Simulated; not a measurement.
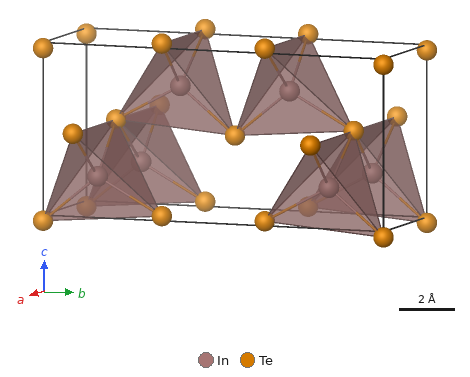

Figure 1. The starting structure (polyhedral view of the cell 2 times as large as that of the calculation, set on its symmetry axes, seen slightly off an axis; polyhedra are completed across the faces of the cell). An atom can appear more than once, as a periodic image.

# Geometry relaxation, with input and output: In₂Te₃ (part 1 of 2)

System: In₂Te₃ (5 atoms in the cell).
Method: DFT, LDA, plane waves, PAW, no spin polarisation.

The structure derives from a Materials Project entry. The geometry comes from this level: PBE.

The input:
```yaml
crystal:
  lattice:
    - [-2.2314042555, 6.7012297815, 3.1983417462]
    - [2.2314042555, -6.7012297815, 3.1983417462]
    - [2.2314042555, 6.7012297815, -3.1983417462]
  atoms:
    - { symbol: In, position: [0.3999643901, 0.239507736, 0.160456654] }
    - { symbol: In, position: [0.079051082, 0.239507736, 0.839543346] }
    - { symbol: Te, position: [0.6782157042, 0.0270499315, 0.6511657727] }
    - { symbol: Te, position: [0.967043165, 0.967043165, 0.0] }
    - { symbol: Te, position: [0.3758841587, 0.0270499315, 0.3488342273] }
kpoints:
  mp_grid: { grid: [6, 6, 6] }
hamiltonian:
  xc: lda
scf:
  occupations: { method: fermi_dirac, width: 0.02 }
relax:
  f_tol: 0.005
  cell: {}
output:
  write_density: true
  write_potential: true
  elf: true
  volumetric_format: npy
```

Run on 4 threads of Arm Neoverse V1, 24 GiB of memory available, shared host.

Run as:
```bash
dft run input.yaml --threads 4 --pin off --max-ram 5529MiB --backend cpu --events-out ev --progress --plain --runs-dir out
```

Output:
```
basis.fft_grid_basis auto: the FFT boxes are laid along the combinations [[1, 1, 0], [0, 1, 0], [0, 1, 1]] of the cell's own vectors, 6.397, 7.753 and 4.463 Å long. The dense box has 45×54×30 points. Along the cell's own vectors, as sized, it would have 54×54×54, 2.16 times as many. Of the 4 symmetry operations that the crystal satisfies within crystal.symmetry.tolerance (time reversal apart; of a slab, those that keep its plane) the dense box along the cell's own vectors carries 4, and the one as laid loses 3 of those. basis.fft_grid_basis: typed keeps the cell's own vectors: state it where this run's energies or levels are differenced outside the engine with another run's, or held beside a run that keeps those vectors. Those combinations have planes normal to reciprocal vector 3, as the cell's own vectors have. Each planar average written beside output.write_density, output.write_potential has a row for each plane of the box: 30. The volumetric files lie along those combinations, not along the cell's own vectors: a cube or XSF file states them, and fields.json those of NumPy files.
Engine: dft, aarch64-unknown-linux-gnu
Pseudopotentials: kind: paw
Pseudopotential: In, paw, valence charge 13, recommended cutoff 420 eV (normal), In.paw
Pseudopotential: Te, paw, valence charge 16, recommended cutoff 420 eV (normal), Te.paw
Functional definition: SPW92
  exchange = slater_x
  correlation = pw_c
Crystal: 5 atoms, lattice volume = 191.301 Å³
Basis set: ecut = 420 eV, 3735 PW (Γ), FFT grids on a1+a2, a2, a2+a3
Bands: 45, of which v1, the nominal top of the filled ones, is band 37 counted from 1 (36 counted from 0)
Symmetry: 4 space group operations
Space group: Imm2 (ITA 44), of the structure as read, at distance tolerance 5.8e-5 Å
k-points: 46 of 216 (time reversal used)
Non-local potential: In, projectors of the file, l = 0: 2, l = 1: 2, l = 2: 2, l = 3: 2
Non-local potential: Te, projectors of the file, l = 0: 2, l = 1: 2, l = 2: 2, l = 3: 2
PAW form: soft (Blöchl's): semilocal exchange-correlation on the pseudo side does not see the compensation charge
PAW frozen core: In, regenerated for the run's functional, and the local potential with it (the file was generated under x = pbe(κ = 0.804, μ = 0.2195149727645171), c = pbe(β = 0.06672455060314922))
PAW frozen core: Te, regenerated for the run's functional, and the local potential with it (the file was generated under x = pbe(κ = 0.804, μ = 0.2195149727645171), c = pbe(β = 0.06672455060314922))
PAW one-centre angular grid: In, 590 points (default); XC on 64 Gauss nodes
PAW one-centre angular grid: Te, 590 points (default); XC on 64 Gauss nodes
Initial density: superposition of atomic densities (neutral atoms: chi_scale 0, normalization atom), corrected by the library's trained network
Initial wavefunctions: pseudopotential atomic-orbital guess
Functional: x = slater, c = lda
SCF iter   1: F=—  HF=-31396.957725 eV  |F-HF|=—  |Δ(HF+E_count)|=         —  Δρ=5.44e-3  dr2=3.54e-2  ethr=1.77e-3  ⟨swp⟩=7.2  Hψ=8859  notcnv=0  defer=5
preconditioner: auto → Resta (q_TF=auto, 2.329 Å⁻¹)  ε∞=3.0  [insulator: Δε(μ)=0.376 eV  Ē_g=12.531 eV  σ=0.020 eV  W_gap=0.70  n_scr=38 (ndim 8)  ℏωp=17.8 eV  f_vac=0.091  D(μ)=0.38/eV (n_scr^D=0)  ε∞_Penn≈3.0]
SCF iter   2: F=—  HF=-31396.944386 eV  |F-HF|=—  |Δ(HF+E_count)|=   1.33e-2  Δρ=2.35e-3  dr2=5.79e-3  ethr=4.78e-5  ⟨swp⟩=2.8  Hψ=3784  notcnv=0  defer=123
SCF iter   3: F=—  HF=-31396.943237 eV  |F-HF|=—  |Δ(HF+E_count)|=   1.15e-3  Δρ=4.79e-4  dr2=3.80e-4  ethr=7.82e-6  ⟨swp⟩=2.6  Hψ=3531  notcnv=0  defer=123
SCF iter   4: F=—  HF=-31396.943226 eV  |F-HF|=—  |Δ(HF+E_count)|=   1.10e-5  Δρ=1.51e-4  dr2=5.57e-5  ethr=5.14e-7  ⟨swp⟩=2.1  Hψ=3220  notcnv=0  defer=123
SCF iter   5: F=—  HF=-31396.943205 eV  |F-HF|=—  |Δ(HF+E_count)|=   2.17e-5  Δρ=3.07e-5  dr2=3.09e-6  ethr=7.52e-8  ⟨swp⟩=2.0  Hψ=2407  notcnv=0  defer=123
SCF iter   6: F=—  HF=-31396.943206 eV  |F-HF|=—  |Δ(HF+E_count)|=   1.02e-6  Δρ=1.24e-5  dr2=3.17e-7  ethr=4.17e-9  ⟨swp⟩=2.0  Hψ=3549  notcnv=0  defer=123
SCF iter   7: F=-31396.943205 eV  HF=-31396.943205 eV  |F-HF|=5.49e-9  |Δ(HF+E_count)|=   6.16e-8  Δρ=2.75e-6  dr2=2.20e-8  ethr=1.35e-10  ⟨swp⟩=9.2  Hψ=13462  notcnv=0
SCF 1 converged in 7 iterations: F = -31396.943205 eV  dr2 = 2.20e-8
  greatest PAW one-centre occupation: 0.999 electrons in one spin orbital (limit 2), on the Te atom at site 3 (counted from 0), in its partial waves of l = 2
relax step   1: F+E_penalty+E_count = -31396.94320549 eV  Δ(F+E_penalty+E_count) = +0.000e0 eV  max|allowed force component| = 2.611e-1 eV/Å  Δτ_max = 0.0000 Å  P = -3.022 GPa  Ω = 191.301 Å³  (7 SCF iters, dr2 threshold 1.00e-7 eV, accepted)
Crystal: 5 atoms, lattice volume = 165.817 Å³
Basis set: ecut = 420 eV, 3229 PW (Γ), FFT grids on a1+a2, a2, a2+a3
Initial density: handed on by an earlier stage of this run
Initial wavefunctions: those handed on with the density
iter 1 solved again at ethr=5.72e-5 eV; its pass at ethr=3.10e-3 eV (dr2=4.23e-2 eV) is discarded
SCF iter   1: F=—  HF=-31397.148085 eV  |F-HF|=—  |Δ(HF+E_count)|=         —  Δρ=5.13e-3  dr2=4.23e-2  ethr=5.72e-5  ⟨swp⟩=3.0  Hψ=11994  notcnv=0
preconditioner: auto → Resta (q_TF=auto, 2.385 Å⁻¹)  ε∞=3.2  [insulator: Δε(μ)=0.142 eV  Ē_g=12.994 eV  σ=0.020 eV  W_gap=0.94  n_scr=38 (ndim 8)  ℏωp=19.1 eV  f_vac=0.026  D(μ)=0.04/eV (n_scr^D=0)  ε∞_Penn≈3.2]
SCF iter   2: F=—  HF=-31397.137602 eV  |F-HF|=—  |Δ(HF+E_count)|=   1.05e-2  Δρ=2.40e-3  dr2=8.27e-3  ethr=5.71e-5  ⟨swp⟩=3.0  Hψ=4119  notcnv=0
SCF iter   3: F=—  HF=-31397.135986 eV  |F-HF|=—  |Δ(HF+E_count)|=   1.62e-3  Δρ=6.30e-4  dr2=8.07e-4  ethr=1.12e-5  ⟨swp⟩=2.6  Hψ=3627  notcnv=0
SCF iter   4: F=—  HF=-31397.135925 eV  |F-HF|=—  |Δ(HF+E_count)|=   6.07e-5  Δρ=1.19e-4  dr2=2.89e-5  ethr=1.09e-6  ⟨swp⟩=2.4  Hψ=2526  notcnv=0
SCF iter   5: F=—  HF=-31397.135906 eV  |F-HF|=—  |Δ(HF+E_count)|=   1.90e-5  Δρ=3.98e-5  dr2=3.14e-6  ethr=3.91e-8  ⟨swp⟩=2.0  Hψ=3082  notcnv=0
SCF iter   6: F=-31397.135907 eV  HF=-31397.135907 eV  |F-HF|=2.01e-8  |Δ(HF+E_count)|=   3.04e-7  Δρ=8.26e-6  dr2=1.14e-7  ethr=6.76e-10  ⟨swp⟩=10.3  Hψ=14659  notcnv=0
SCF 2 converged in 6 iterations: F = -31397.135907 eV  dr2 = 1.14e-7
  Residual-converged pass: ⟨swp⟩=1.0  Hψ=2254  notcnv=0  max |occ|·‖R‖ = 7.0e-9 eV (tolerance 1.0e-8 eV)  dr2=1.14e-7  dr2_onsite=1.45e-8  max |Δocc| = 3.9e-11
relax step   2: F+E_penalty+E_count = -31397.13590657 eV  Δ(F+E_penalty+E_count) = -1.927e-1 eV  max|allowed force component| = 2.212e-1 eV/Å  Δτ_max = 0.1000 Å  P = +1.162 GPa  Ω = 165.817 Å³  energy of the carried Pulay correction = +4.618e-3 eV  (6 SCF iters, dr2 threshold 5.00e-7 eV, accepted)
Crystal: 5 atoms, lattice volume = 169.391 Å³
Basis set: ecut = 420 eV, 3317 PW (Γ), FFT grids on a1+a2, a2, a2+a3
iter 1 solved again at ethr=2.08e-6 eV; its pass at ethr=3.10e-3 eV (dr2=1.54e-3 eV) is discarded
SCF iter   1: F=—  HF=-31397.151777 eV  |F-HF|=—  |Δ(HF+E_count)|=         —  Δρ=8.95e-4  dr2=1.47e-3  ethr=2.08e-6  ⟨swp⟩=3.0  Hψ=11107  notcnv=0
preconditioner: auto → Resta (q_TF=auto, 2.377 Å⁻¹)  ε∞=3.2  [insulator: Δε(μ)=0.054 eV  Ē_g=12.845 eV  σ=0.020 eV  W_gap=0.53  n_scr=38 (ndim 8)  ℏωp=18.9 eV  f_vac=0.047  D(μ)=0.26/eV (n_scr^D=0)  ε∞_Penn≈3.2]
SCF iter   2: F=—  HF=-31397.151506 eV  |F-HF|=—  |Δ(HF+E_count)|=   2.72e-4  Δρ=4.86e-4  dr2=4.11e-4  ethr=1.99e-6  ⟨swp⟩=1.6  Hψ=2176  notcnv=0
SCF iter   3: F=—  HF=-31397.151416 eV  |F-HF|=—  |Δ(HF+E_count)|=   8.94e-5  Δρ=8.13e-5  dr2=1.99e-5  ethr=5.55e-7  ⟨swp⟩=2.0  Hψ=2485  notcnv=0
SCF iter   4: F=—  HF=-31397.151417 eV  |F-HF|=—  |Δ(HF+E_count)|=   4.95e-7  Δρ=3.09e-5  dr2=1.63e-6  ethr=2.68e-8  ⟨swp⟩=2.8  Hψ=3649  notcnv=0
SCF iter   5: F=-31397.151417 eV  HF=-31397.151417 eV  |F-HF|=8.26e-8  |Δ(HF+E_count)|=   4.04e-7  Δρ=8.29e-6  dr2=1.76e-7  ethr=6.76e-10  ⟨swp⟩=10.0  Hψ=14502  notcnv=0
SCF 3 converged in 5 iterations: F = -31397.151417 eV  dr2 = 1.76e-7
relax step   3: F+E_penalty+E_count = -31397.15141702 eV  Δ(F+E_penalty+E_count) = -1.551e-2 eV  max|allowed force component| = 2.869e-2 eV/Å  Δτ_max = 0.0228 Å  P = -0.180 GPa  Ω = 169.391 Å³  energy of the carried Pulay correction = +3.900e-3 eV  (5 SCF iters, dr2 threshold 5.00e-7 eV, accepted)
Crystal: 5 atoms, lattice volume = 168.857 Å³
Basis set: ecut = 420 eV, 3297 PW (Γ), FFT grids on a1+a2, a2, a2+a3
iter 1 solved again at ethr=2.18e-7 eV; its pass at ethr=3.10e-3 eV (dr2=1.61e-4 eV) is discarded
SCF iter   1: F=—  HF=-31397.152499 eV  |F-HF|=—  |Δ(HF+E_count)|=         —  Δρ=2.20e-4  dr2=1.07e-4  ethr=2.18e-7  ⟨swp⟩=3.0  Hψ=10739  notcnv=0
preconditioner: auto → Resta (q_TF=auto, 2.378 Å⁻¹)  ε∞=3.2  [insulator: Δε(μ)=0.080 eV  Ē_g=12.862 eV  σ=0.020 eV  W_gap=0.72  n_scr=38 (ndim 8)  ℏωp=19.0 eV  f_vac=0.043  D(μ)=0.18/eV (n_scr^D=0)  ε∞_Penn≈3.2]
SCF iter   2: F=—  HF=-31397.152475 eV  |F-HF|=—  |Δ(HF+E_count)|=   2.45e-5  Δρ=1.10e-4  dr2=2.00e-5  ethr=1.44e-7  ⟨swp⟩=2.3  Hψ=2433  notcnv=0
SCF iter   3: F=—  HF=-31397.152471 eV  |F-HF|=—  |Δ(HF+E_count)|=   3.97e-6  Δρ=2.79e-5  dr2=1.57e-6  ethr=2.70e-8  ⟨swp⟩=2.0  Hψ=2377  notcnv=0
SCF iter   4: F=-31397.152471 eV  HF=-31397.152471 eV  |F-HF|=1.38e-8  |Δ(HF+E_count)|=   1.03e-7  Δρ=5.30e-6  dr2=6.43e-8  ethr=3.17e-10  ⟨swp⟩=9.9  Hψ=14223  notcnv=0
SCF 4 converged in 4 iterations: F = -31397.152471 eV  dr2 = 6.43e-8
relax step   4: F+E_penalty+E_count = -31397.15247082 eV  Δ(F+E_penalty+E_count) = -1.054e-3 eV  max|allowed force component| = 4.583e-3 eV/Å  Δτ_max = 0.0035 Å  P = -0.018 GPa  Ω = 168.857 Å³  energy of the carried Pulay correction = +4.006e-3 eV  (4 SCF iters, dr2 threshold 2.35e-7 eV, accepted)
Crystal: 5 atoms, lattice volume = 168.694 Å³
Basis set: ecut = 420 eV, 3305 PW (Γ), FFT grids on a1+a2, a2, a2+a3
iter 1 solved again at ethr=5.17e-8 eV; its pass at ethr=3.10e-3 eV (dr2=3.83e-5 eV) is discarded
SCF iter   1: F=—  HF=-31397.152642 eV  |F-HF|=—  |Δ(HF+E_count)|=         —  Δρ=1.21e-4  dr2=2.02e-5  ethr=5.17e-8  ⟨swp⟩=3.0  Hψ=10620  notcnv=0
preconditioner: auto → Resta (q_TF=auto, 2.378 Å⁻¹)  ε∞=3.2  [insulator: Δε(μ)=0.081 eV  Ē_g=12.864 eV  σ=0.020 eV  W_gap=0.72  n_scr=38 (ndim 8)  ℏωp=19.0 eV  f_vac=0.043  D(μ)=0.18/eV (n_scr^D=0)  ε∞_Penn≈3.2]
SCF iter   2: F=—  HF=-31397.152640 eV  |F-HF|=—  |Δ(HF+E_count)|=   2.12e-6  Δρ=6.23e-5  dr2=4.55e-6  ethr=2.73e-8  ⟨swp⟩=2.1  Hψ=3022  notcnv=0
SCF iter   3: F=—  HF=-31397.152613 eV  |F-HF|=—  |Δ(HF+E_count)|=   2.72e-5  Δρ=1.14e-5  dr2=2.39e-7  ethr=6.15e-9  ⟨swp⟩=1.9  Hψ=2546  notcnv=0
SCF iter   4: F=—  HF=-31397.152613 eV  |F-HF|=—  |Δ(HF+E_count)|=   1.26e-9  Δρ=2.33e-6  dr2=1.25e-8  ethr=3.23e-10  ⟨swp⟩=2.9  Hψ=3754  notcnv=0
SCF iter   5: F=-31397.152613 eV  HF=-31397.152613 eV  |F-HF|=1.20e-10  |Δ(HF+E_count)|=   1.78e-9  Δρ=6.93e-7  dr2=9.10e-10  ethr=1.49e-11  ⟨swp⟩=8.1  Hψ=11501  notcnv=0
SCF 5 converged in 5 iterations: F = -31397.152613 eV  dr2 = 9.10e-10
relax step   5: F+E_penalty+E_count = -31397.15261285 eV  Δ(F+E_penalty+E_count) = -1.420e-4 eV  max|allowed force component| = 2.075e-3 eV/Å  Δτ_max = 0.0029 Å  P = +0.012 GPa  Ω = 168.694 Å³  energy of the carried Pulay correction = +4.038e-3 eV  (5 SCF iters, dr2 threshold 1.11e-8 eV, accepted)
Initial wavefunctions: pseudopotential atomic-orbital guess (no wavefunctions were taken with the density)
iter 1 solved again at ethr=2.22e-7 eV; its pass at ethr=3.10e-3 eV (dr2=1.64e-4 eV) is discarded
SCF iter   1: F=—  HF=-31397.149273 eV  |F-HF|=—  |Δ(HF+E_count)|=         —  Δρ=1.22e-4  dr2=4.01e-6  ethr=2.22e-7  ⟨swp⟩=3.1  Hψ=14429  notcnv=0
SCF iter   2: F=—  HF=-31397.149243 eV  |F-HF|=—  |Δ(HF+E_count)|=   3.03e-5  Δρ=5.93e-5  dr2=9.88e-7  ethr=5.41e-9  ⟨swp⟩=2.1  Hψ=3427  notcnv=0
SCF iter   3: F=—  HF=-31397.149243 eV  |F-HF|=—  |Δ(HF+E_count)|=  9.97e-10  Δρ=1.14e-5  dr2=5.17e-8  ethr=1.34e-9  ⟨swp⟩=2.0  Hψ=3774  notcnv=0
SCF iter   4: F=—  HF=-31397.149243 eV  |F-HF|=—  |Δ(HF+E_count)|=   5.02e-9  Δρ=5.71e-7  dr2=4.11e-10  ethr=6.99e-11  ⟨swp⟩=2.0  Hψ=2380  notcnv=0
SCF iter   5: F=-31397.149243 eV  HF=-31397.149243 eV  |F-HF|=2.18e-11  |Δ(HF+E_count)|=  2.18e-11  Δρ=1.69e-7  dr2=4.11e-11  ethr=1.00e-12  ⟨swp⟩=7.4  Hψ=10783  notcnv=0
SCF 6 converged in 5 iterations: F = -31397.149243 eV  dr2 = 4.11e-11
relax step   6: F+E_penalty+E_count = -31397.14924254 eV  Δ(F+E_penalty+E_count) = +3.370e-3 eV  max|allowed force component| = 2.222e-3 eV/Å  Δτ_max = 0.0000 Å  P = -0.001 GPa  Ω = 168.694 Å³  stress off target by 1.36e-2 GPa  SCF on the basis re-selected at this cell (its energy is not comparable with the rows above)  (5 SCF iters)
```

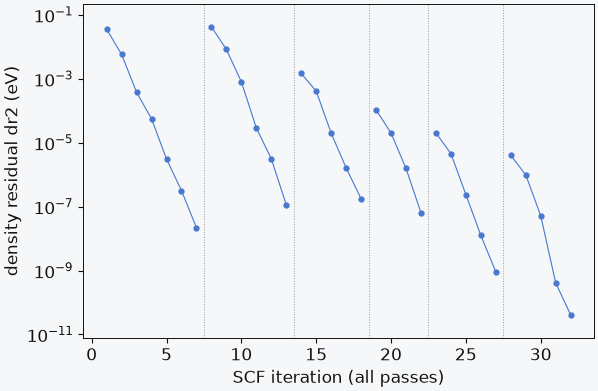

Figure 2. Convergence of the self-consistent field: density residual dr2 against the SCF iteration. The dotted lines part the SCF passes of the relaxation: geometry steps, rejected trials and re-solves on a re-selected basis. The 6 passes take 4 to 7 iterations each, 32 in all.

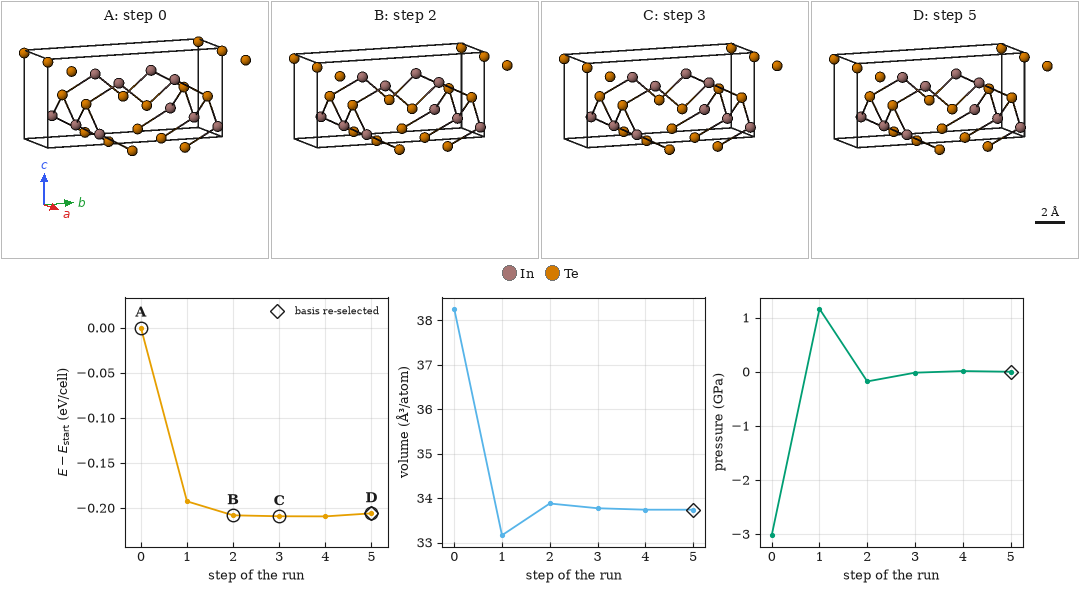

Figure 3. Frames of the relaxation (ball-and-stick view of the cell 2 times as large as that of the calculation, set on its symmetry axes, repeated 2 × 1 × 1, seen slightly off an axis) above the curves, on which the letters mark them (the first geometry is step 0 here and step 1 in the log).

The LDA relaxation behind this (5 atoms in its input) took 47 s of wall time on 4 threads of Arm Neoverse V1. The machine was shared, and the program was a development build.
